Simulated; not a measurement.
The calculation's input:

```
crystal:
  lattice:
    - [-6.479032, 6.479032, 2.567979]
    - [6.479032, -6.479032, 2.567979]
    - [6.479032, 6.479032, -2.567979]
  atoms:
    - { symbol: Si, position: [0.928721, 0.928721, 0.39962] }
    - { symbol: Si, position: [0.470899, 0.071279, 0.0] }
    - { symbol: Si, position: [0.5, 0.65439, 0.15439] }
    - { symbol: Si, position: [0.529101, 0.529101, 0.60038] }
    - { symbol: Si, position: [0.34561, 0.5, 0.84561] }
    - { symbol: Si, position: [0.65439, 0.5, 0.15439] }
    - { symbol: Si, position: [0.5, 0.34561, 0.84561] }
    - { symbol: Si, position: [0.071279, 0.470899, 0.0] }
    - { symbol: O, position: [0.25338, 0.25338, 0.841128] }
    - { symbol: O, position: [0.087972, 0.385696, 0.852641] }
    - { symbol: O, position: [0.252359, 0.252359, 0.46782] }
    - { symbol: O, position: [0.412252, 0.412252, 0.158872] }
    - { symbol: O, position: [0.215461, 0.747641, 0.0] }
    - { symbol: O, position: [0.235331, 0.533055, 0.147359] }
    - { symbol: O, position: [0.533055, 0.235331, 0.147359] }
    - { symbol: O, position: [0.784539, 0.784539, 0.53218] }
    - { symbol: O, position: [0.466945, 0.614304, 0.702276] }
    - { symbol: O, position: [0.912028, 0.764669, 0.297724] }
    - { symbol: O, position: [0.587748, 0.74662, 0.0] }
    - { symbol: O, position: [0.74662, 0.587748, 0.0] }
    - { symbol: O, position: [0.747641, 0.215461, 0.0] }
    - { symbol: O, position: [0.764669, 0.912028, 0.297724] }
    - { symbol: O, position: [0.614304, 0.466945, 0.702276] }
    - { symbol: O, position: [0.385696, 0.087972, 0.852641] }
kpoints:
  mp_grid: { grid: [4, 4, 4] }
scf:
  occupations: { method: fermi_dirac, width: 0.02 }
hamiltonian:
  xc: pbe
  pseudopotentials: { kind: paw }
output:
  forces: true
  stress: true
  populations: true
  efg: { quadrupole_moments_barn: { O: -0.02558 }, contact_densities: true }
  write_density: true
  write_potential: true
  elf: true
  volumetric_format: npy
```

Run with:

```sh
dft run input.yaml --threads 1 --pin off --max-ram 2560MiB --backend cpu --events-out ev --progress --plain --runs-dir out
```

Below, planes, directions and counts refer to the conventional cell (a = 12.96 Å, b = 12.96 Å, c = 5.14 Å, α = 90.00°, β = 90.00°, γ = 90.00°).

Space group I-42m; a cell that goes back to a database of computed crystals (as listed there, or changed since), not necessarily the ambient phase.

Method: DFT, PBE, plane-wave PAW, default files, scalar-relativistic.

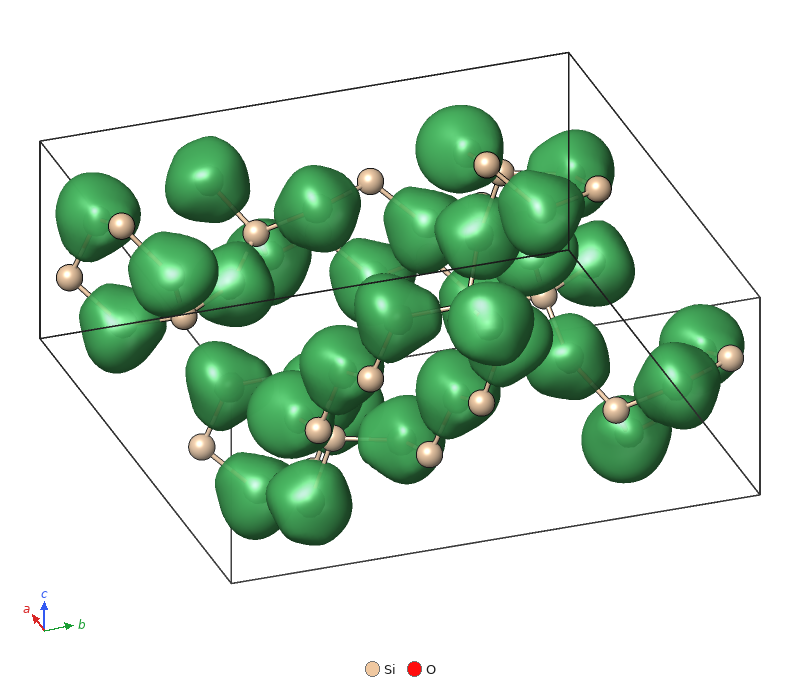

SiO2. Isosurface of the ELF at 0.65 (green), seen at an oblique angle. Core shells and regions of very low density are left out. Sticks mark near contacts.

In a PAW calculation such maps are meaningful between the atoms, not at the nuclei.

> What do the ELF domains correspond to?

At this value the surface marks out 32 regions on O in which the atom's valence shell and bonds are merged, counted in one cell of 48 atoms. Regions shared between cells count once. Profiles from the grid: Si–O (1.61 Å): the ELF peaks at about 0.85 between the atoms, as expected for a polar covalent bond. Si–O (1.65 Å): the ELF peaks at about 0.85 between the atoms, as expected for a shared but strongly polarised pair.

Run time: the run behind this (24 atoms in its input) needed 71 s of wall time on one thread of Arm Neoverse V1. The host was shared, so the time is rough. The program was a development build.
